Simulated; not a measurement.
# Run report: MgO$_{2}$, single-point calculation

MgO$_{2}$ (9 atoms in the cell), computed with DFT PBEsol, scalar-relativistic, plane waves, PAW, PAW set soft_1, no spin polarisation.

The structure derives from a Materials Project entry. Figures and captions count atoms from 1; the log counts them from 0 in places.

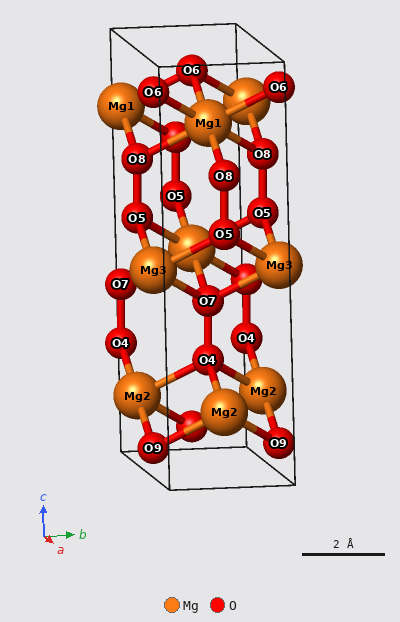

Figure 1. The structure as given in the input (ball-and-stick view of the cell 2 times as large as that of the calculation, set on its symmetry axes, seen slightly off an axis; atoms are numbered from 1 in the order of the input). An atom can appear more than once, as a periodic image.

Key numbers:

```csv
quantity,value
outcome,converged
space group (tolerance 0.01 Å),C2/m (12)
electrons treated,66
free energy,−9099.2929 eV
Fermi energy,6.551 eV
gap on the k-point mesh,0.48 eV
pressure,−1.93 GPa
largest force (length of the vector),3.065 eV/Å
hardware,"2 threads of Arm Neoverse N1, 98 GiB of memory available, shared host"
wall time,58 s (CPU time 1.9 min)
peak memory,0.72 GiB
```

Remarks:

The program warns: the PAW datasets were made with another functional; the k-point mesh lowers the symmetry that the run can use.

Input file:
```yaml
crystal:
  lattice:
    - [-1.5839843869, -2.7435414365, 0.0]
    - [1.5839843869, -2.7435414365, 0.0]
    - [0.5279947956, -3.3532173113, 10.370636489]
  atoms:
    - { symbol: Mg, position: [0.6296444444, 0.3518777778, 0.8333] }
    - { symbol: Mg, position: [0.2592740741, 0.2037296296, 0.1666333333] }
    - { symbol: Mg, position: [0.4444592593, 0.2778037037, 0.4999666667] }
    - { symbol: O, position: [0.8833404277, 0.7958457485, 0.2624840376] }
    - { symbol: O, position: [0.0685256129, -0.1300801774, 0.5958173709] }
    - { symbol: O, position: [0.2537107981, -0.0560061033, 0.9291507043] }
    - { symbol: O, position: [0.8203929056, 0.6856875848, 0.4041159624] }
    - { symbol: O, position: [0.0055780908, -0.2402383411, 0.7374492957] }
    - { symbol: O, position: [0.6352077204, 0.6116135107, 0.0707826291] }
basis:
  ecutwfc: 520.0
kpoints:
  mp_grid: { grid: [10, 10, 3] }
hamiltonian:
  xc: pbesol
  pseudopotentials: { kind: paw, paw: { folder: soft_1 } }
scf:
  occupations: { method: gaussian, width: 0.05 }
output:
  forces: true
  stress: true
  eigenvalues: true
  write_density: true
  write_potential: true
  elf: true
  volumetric_format: npy
```

Launched with:
```bash
dft run input.yaml --threads 2 --pin off --max-ram 4096MiB --backend cpu --events-out ev --progress --plain --runs-dir out
```

Output:
```
Warning: [file] the record states the generating functional pbe (its physics header spells it `PBE`), which answers neither for hamiltonian.xc's functional nor for the pbesol family's — results may be inconsistent (PPs are generated against a specific XC)
Warning: [file] the record states the generating functional pbe (its physics header spells it `PBE`), which answers neither for hamiltonian.xc's functional nor for the pbesol family's — results may be inconsistent (PPs are generated against a specific XC)
Warning: crystal.symmetry: narrowed to the stabiliser of the k-point mesh — unitary ops 4 → 2; excluded 2 operations that carry a point of the 10×10×3 mesh (shift [0, 0, 0]) off the mesh (the run samples exactly the mesh kpoints.mp_grid names, as under crystal.symmetry.detect: false, and its converged state has the mesh's symmetry, not the crystal's; ε∞, the Born charges and the force constants of a linear response (`dielectric:` by the response, `phonons.method: dfpt`) are averaged over those of the crystal's operations that the state keeps within a tolerance, where `mesh_tensors`, `unaveraged_element` or `gamma_mean_max_change_ev_ang2` stands beside them; a row that `dielectric.field_direction` solves alone is averaged likewise, with nothing beside; a Γ-centred mesh of equal divisions is mapped onto itself by every operation and keeps the whole group, as does a half-shifted one under kpoints.further_shifts: images)
Engine: dft, aarch64-unknown-linux-gnu
Pseudopotentials: kind: paw
Pseudopotential: Mg, paw, valence charge 10, recommended cutoff 420 eV (normal), [file]
Pseudopotential: O, paw, valence charge 6, recommended cutoff 420 eV (normal), [file]
Functional definition: PBEsol
  exchange = pbesol_x
  correlation = pbesol_c
Crystal: 9 atoms, lattice volume = 90.136 Å³
Basis set: ecut = 520 eV, 2415 PW (Γ), exchange–correlation on 48×48×180 points (8 copies of the dense FFT grid, shifted against one another)
Bands: 42, of which v1, the nominal top of the filled ones, is band 33 counted from 1 (32 counted from 0)
Symmetry: 2 space group operations
k-points: 152 of 300
Non-local potential: Mg, projectors of the file, l = 0: 3, l = 1: 2, l = 2: 1
Non-local potential: O, projectors of the file, l = 0: 2, l = 1: 2, l = 2: 1
PAW form: soft (Blöchl's): semilocal exchange-correlation on the pseudo side does not see the compensation charge
PAW frozen core: Mg, regenerated for the run's functional, and the local potential with it (the file was generated under x = pbe(κ = 0.804, μ = 0.2195149727645171), c = pbe(β = 0.06672455060314922))
PAW frozen core: O, regenerated for the run's functional, and the local potential with it (the file was generated under x = pbe(κ = 0.804, μ = 0.2195149727645171), c = pbe(β = 0.06672455060314922))
PAW one-centre angular grid: Mg, 110 points (default); XC on 64 Gauss nodes
PAW one-centre angular grid: O, 110 points (default); XC on 64 Gauss nodes
Initial density: superposition of atomic densities (chi_scale 0.1, normalization cell, long waves kept (reshape's long-wave potential 0.01 eV rms))
Initial wavefunctions: pseudopotential atomic-orbital guess
Functional: x = pbesol(κ = 0.804, μ = 0.12345679012345678), c = pbesol(β = 0.046)
SCF iter   1: F=—  HF=-9103.073915 eV  |F-HF|=—  |Δ(HF+E_count)|=         —  Δρ=1.34e-1  dr2=1.01e1  ethr=3.10e-3  ⟨swp⟩=6.0  Hψ=28024  notcnv=0  defer=9
preconditioner: auto → Resta (q_TF=auto, 2.590 Å⁻¹)  ε∞=4.0  [insulator: Δε(μ)=0.389 eV  Ē_g=14.624 eV  σ=0.050 eV  W_gap=1.00  n_scr=32 (ndim 8)  ℏωp=25.3 eV  f_vac=0.000  D(μ)=0.00/eV (n_scr^D=0)  ε∞_Penn≈4.0]
SCF iter   2: F=—  HF=-9100.185632 eV  |F-HF|=—  |Δ(HF+E_count)|=    2.89e0  Δρ=6.53e-2  dr2=2.88e0  ethr=3.10e-3  ⟨swp⟩=3.0  Hψ=13784  notcnv=0  defer=440
SCF iter   3: F=—  HF=-9099.322007 eV  |F-HF|=—  |Δ(HF+E_count)|=   8.64e-1  Δρ=1.05e-2  dr2=1.58e-1  ethr=3.10e-3  ⟨swp⟩=3.2  Hψ=10817  notcnv=0  defer=440
SCF iter   4: F=—  HF=-9099.291657 eV  |F-HF|=—  |Δ(HF+E_count)|=   3.03e-2  Δρ=2.50e-3  dr2=9.53e-3  ethr=2.40e-4  ⟨swp⟩=2.1  Hψ=8536  notcnv=0  defer=488
SCF iter   5: F=—  HF=-9099.292693 eV  |F-HF|=—  |Δ(HF+E_count)|=   1.04e-3  Δρ=6.41e-4  dr2=3.29e-4  ethr=1.44e-5  ⟨swp⟩=2.0  Hψ=8727  notcnv=0  defer=488
SCF iter   6: F=—  HF=-9099.292928 eV  |F-HF|=—  |Δ(HF+E_count)|=   2.35e-4  Δρ=1.54e-4  dr2=1.65e-5  ethr=4.98e-7  ⟨swp⟩=2.0  Hψ=10793  notcnv=0  defer=488
SCF iter   7: F=—  HF=-9099.292941 eV  |F-HF|=—  |Δ(HF+E_count)|=   1.23e-5  Δρ=4.07e-5  dr2=1.73e-6  ethr=2.50e-8  ⟨swp⟩=2.0  Hψ=10915  notcnv=0  defer=488
SCF iter   8: F=-9099.292942 eV  HF=-9099.292942 eV  |F-HF|=1.68e-9  |Δ(HF+E_count)|=   1.09e-6  Δρ=8.09e-6  dr2=5.31e-8  ethr=1.52e-10  ⟨swp⟩=14.2  Hψ=50835  notcnv=0
SCF 1 converged in 8 iterations: F = -9099.292942 eV  dr2 = 5.31e-8
  greatest PAW one-centre occupation: 1.000 electrons in one spin orbital (limit 2), on the Mg atom at site 2 (counted from 0), in its partial waves of l = 0
```

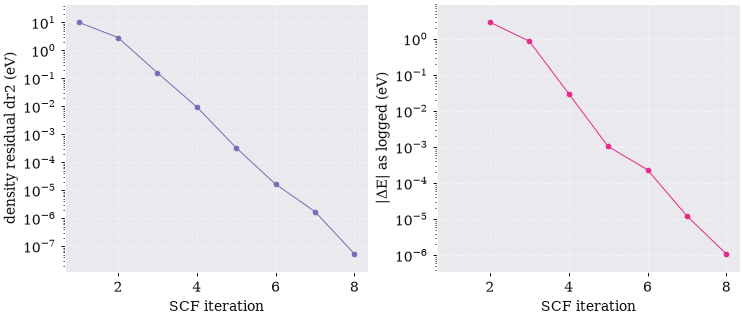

Figure 2. Convergence of the self-consistent field: density residual dr2 and size of the energy change against the SCF iteration. The residual falls at every step.

```
SCF converged after 8 iterations
Free energy (F): -9099.292942 eV
Harris-Foulkes:  -9099.292942 eV  (|F-HF|=1.68e-9)
Internal energy: -9099.292942 eV  (E = F + TS)
E sigma→0 (E₀):  -9099.292942 eV
Fermi energy:    6.551022 eV
--- Per-component energies (eV) ---
  E_band       = -1041.173533
  E_kinetic    = 1216.239035
  E_local      = -6522.774392  (includes V_loc(G=0)·N_el)
  E_nonlocal   = 902.905790
  E_hartree    = 2193.409387
  E_xc         = -502.888903
  E_vxc        = -646.273173  (∫ρ·V_xc dr)
  E_paw        = -1805.556732  (= ΣΔE_a)
  E_vpaw       = -378.085802  (= ΣTr[D̂ρ^β])
  E_aug_tail   = 0.001121  (compensation charges beyond the density's cutoff)
  E_ewald      = -4581.016561
  E_core_change = 0.388314  (= ΣΔE_core)
  E_smearing   = -0.000000  (= −TS)
  E_closure    = -0.000000  (closes the sum)
  Σ components = -9099.292942   (vs F -9099.292942, Δ=0.00e0)
--- Forces (eV/Å), atoms counted from 1 ---
  atom   1  Mg     0.28143775     0.16248805     0.88227559
  atom   2  Mg    -0.28143775    -0.16248805    -0.88227559
  atom   3  Mg     0.00000000     0.00000000     0.00000000
  atom   4  O      0.04485934     0.02590089     0.34349790
  atom   5  O     -0.06683232    -0.03858975     0.09071729
  atom   6  O     -2.58804923    -1.49420735     0.68197079
  atom   7  O      0.06683232     0.03858975    -0.09071729
  atom   8  O     -0.04485934    -0.02590089    -0.34349790
  atom   9  O      2.58804923     1.49420735    -0.68197079
  max |Σ_I F_I| component: 4.44e-16 eV/Å
--- Stress (GPa, compression-positive) ---
       -0.315251      -0.206693       6.727332
       -0.206694      -0.076585       3.884012
        6.727327       3.884012      -5.397491
  P = ⅓ Tr σ = -1.9298 GPa (-19.298 kbar)
--- Band table (eV; the first three rows and the last of 152) ---
  k-point 0: bands = ["-66.8083", "-66.2456", "-66.2455", "-33.7749", "-33.7422", "-33.7403", "-33.2212", "-33.2194", "-33.1918", "-33.1902", "-33.1565", "-33.1563", "-15.2398", "-14.9707", "-11.7328", "-9.5098", "-9.4237", "-8.2459", "-1.1245", "0.3779", "2.3362", "2.3447", "2.6092", "2.6521", "2.6523", "4.9929", "5.0220", "5.1783", "5.3788", "5.7939", "5.9914", "6.1154", "6.1406", "6.8824", "9.3605", "10.6956", "11.1638", "11.6838", "14.0873", "16.1269", "16.2806", "18.0187"]
  k-point 1: bands = ["-66.8083", "-66.2456", "-66.2455", "-33.7749", "-33.7422", "-33.7403", "-33.2212", "-33.2194", "-33.1918", "-33.1903", "-33.1565", "-33.1563", "-15.2367", "-14.9750", "-11.7137", "-9.8391", "-8.9404", "-8.4251", "-1.0439", "0.2466", "2.3361", "2.3676", "2.5917", "2.6095", "2.7865", "4.9847", "5.0215", "5.1175", "5.4948", "5.7533", "5.8298", "6.1578", "6.2233", "6.8300", "9.5233", "10.4171", "11.3815", "11.6946", "13.9268", "15.9958", "16.7245", "17.6666"]
  k-point 2: bands = ["-66.8080", "-66.2453", "-66.2452", "-33.7742", "-33.7449", "-33.7423", "-33.2214", "-33.2197", "-33.1926", "-33.1909", "-33.1596", "-33.1593", "-15.1996", "-14.9454", "-11.6696", "-9.5516", "-9.2852", "-8.2758", "-1.0766", "0.3254", "2.0795", "2.2809", "2.3242", "2.6021", "2.6907", "4.4625", "5.0308", "5.1765", "5.4160", "5.7374", "5.7932", "6.0006", "6.1851", "6.9158", "9.5360", "10.7963", "11.5649", "11.9332", "14.3726", "16.3322", "16.4766", "18.1974"]
  k-point 151: bands = ["-66.8055", "-66.2428", "-66.2427", "-33.7812", "-33.7674", "-33.7504", "-33.2308", "-33.2307", "-33.1976", "-33.1954", "-33.1822", "-33.1821", "-14.7734", "-14.7250", "-10.9997", "-9.1043", "-8.7789", "-8.5845", "-0.5922", "-0.4050", "0.3498", "0.5902", "1.8807", "2.1005", "2.2780", "2.3794", "4.0028", "4.3110", "4.8083", "4.9436", "5.4945", "5.6446", "6.0058", "7.1840", "10.3430", "10.7034", "14.3989", "14.8572", "16.6755", "17.1229", "17.4037", "17.9712"]
```

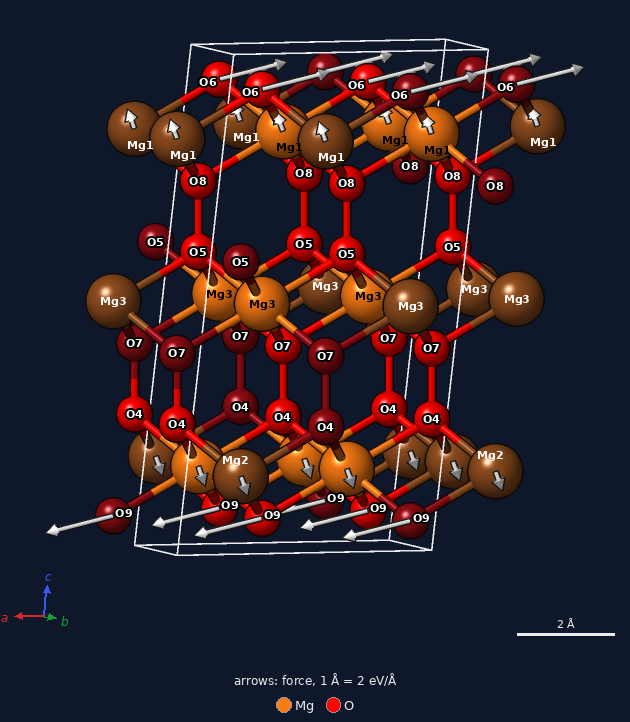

Figure 3. Forces on the atoms as white arrows (ball-and-stick view of the cell 2 times as large as that of the calculation, set on its symmetry axes, seen at an oblique angle; neighbours outside the cell are drawn fainter; atoms are numbered from 1 in the order of the input); the smallest are left out. The largest act on O6, O9 (3.07 eV/Å); Mg1, Mg2 (0.94 eV/Å). The geometry is not a stationary point of this energy.

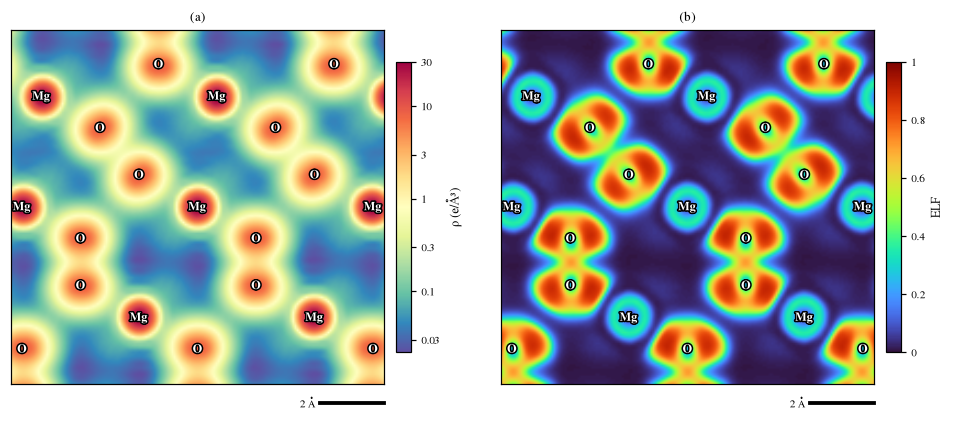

Figure 4. (a) valence electron density; (b) electron localisation function on the (010) plane of the conventional cell. Atoms in the plane: Mg and O. O–O (1.47 Å): ρ is about 1.8 e/Å³ halfway; the ELF peaks at about 0.70 between the atoms. Mg–O (2.08 Å): the density is about 0.34 e/Å³ at the midpoint; the ELF is about 0.35 at the midpoint. Away from the nuclei the density in this plane falls to 0.02 e/Å³ at its lowest. The fields are those of the smooth PAW valence density.

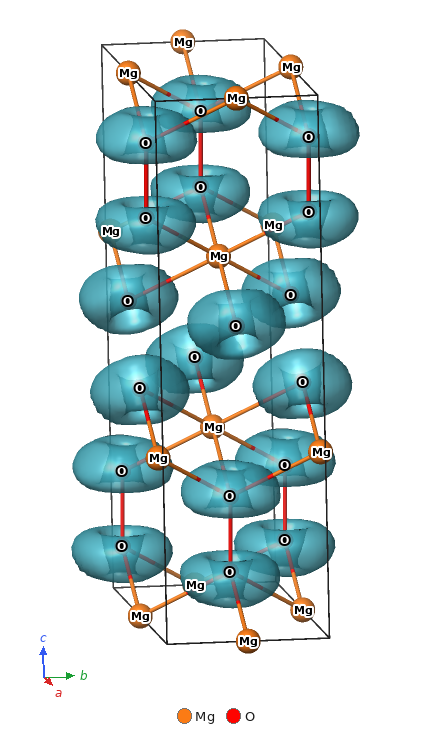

Figure 5. Isosurface of the ELF at 0.75 (cyan), seen slightly off an axis. Core shells and regions of very low density are left out. Sticks mark near contacts. The outline is the cell set on symmetry axes. Values along some short contacts: O–O (1.47 Å): the ELF peaks at about 0.70 between the atoms. Mg–O (2.08 Å): the ELF is about 0.35 at the midpoint.
